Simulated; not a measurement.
System: MoSe₂, space group P-3m1 (No. 164).

Input of the run:
```
crystal:
  lattice:
    - [3.3210629485, 0.0, 0.0]
    - [-1.6605314743, 2.876124881, 0.0]
    - [0.0, 0.0, 22.89380692]
  atoms:
    - { symbol: Mo, position: [0.3333333333, 0.6666666667, 0.85196345] }
    - { symbol: Mo, position: [0.6666666667, 0.3333333333, 0.14803655] }
    - { symbol: Se, position: [0.6666666667, 0.3333333333, 0.77976206] }
    - { symbol: Se, position: [0.3333333333, 0.6666666667, 0.07576083] }
    - { symbol: Se, position: [0.6666666667, 0.3333333333, 0.92423917] }
    - { symbol: Se, position: [0.3333333333, 0.6666666667, 0.22023794] }
hamiltonian:
  xc: pbe
  pseudopotentials: { kind: paw }
kpoints:
  mp_grid: { grid: [8, 8, 2] }
scf:
  occupations: { method: fixed }
phonons:
  method: dfpt
  dielectric: true
  rigid_motions: translations
```

Launched with:
```bash
dft run input.yaml --threads 2 --pin off --max-ram 5632MiB --backend cpu --events-out ev --progress --plain --runs-dir out
```

Method: Born effective charges by linear response at the zone centre, in units of the proton charge, Cartesian axes of the given cell; plane-wave DFT, no spin polarisation. Level: PBE.

| setting | value |
| --- | --- |
| k mesh | 8×8×2 |
| occupations | fixed |
| potentials | built-in PAW |
| wave cutoff | 420 eV |
| density cutoff | 1680 eV |
| program settings | xc grid level 2, xc grid task dfpt_response |

What does the calculation give for the mean Born effective charge of each atom? The cases: Mo 1; Mo 2; Se 1; Se 2; Se 3; Se 4.

Mo 1 and Mo 2 share the largest size, 1.26 e, and the charges add up to 0.00 e. Mo 1 and Mo 2 are equally anisotropic; for Mo 1: its diagonal components run from −1.77 to −0.23 e.

| atom | mean Born effective charge (e) | Born charge xx (e) | Born charge zz (e) |
| --- | --- | --- | --- |
| Mo 1 | −1.26 | −1.772 | −0.227 |
| Mo 2 | −1.26 | −1.772 | −0.227 |
| Se 1 | 0.63 | 0.890 | 0.107 |
| Se 2 | 0.63 | 0.883 | 0.120 |
| Se 3 | 0.63 | 0.883 | 0.120 |
| Se 4 | 0.63 | 0.890 | 0.107 |

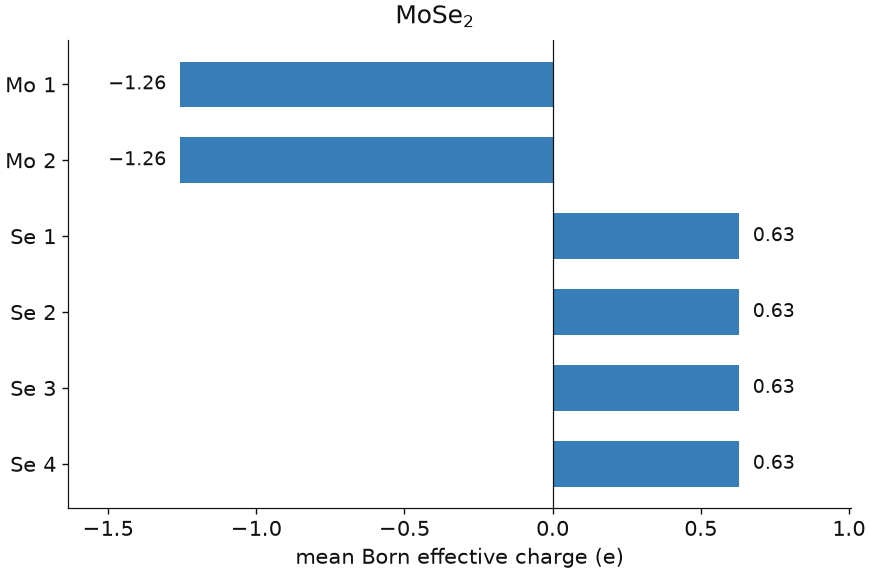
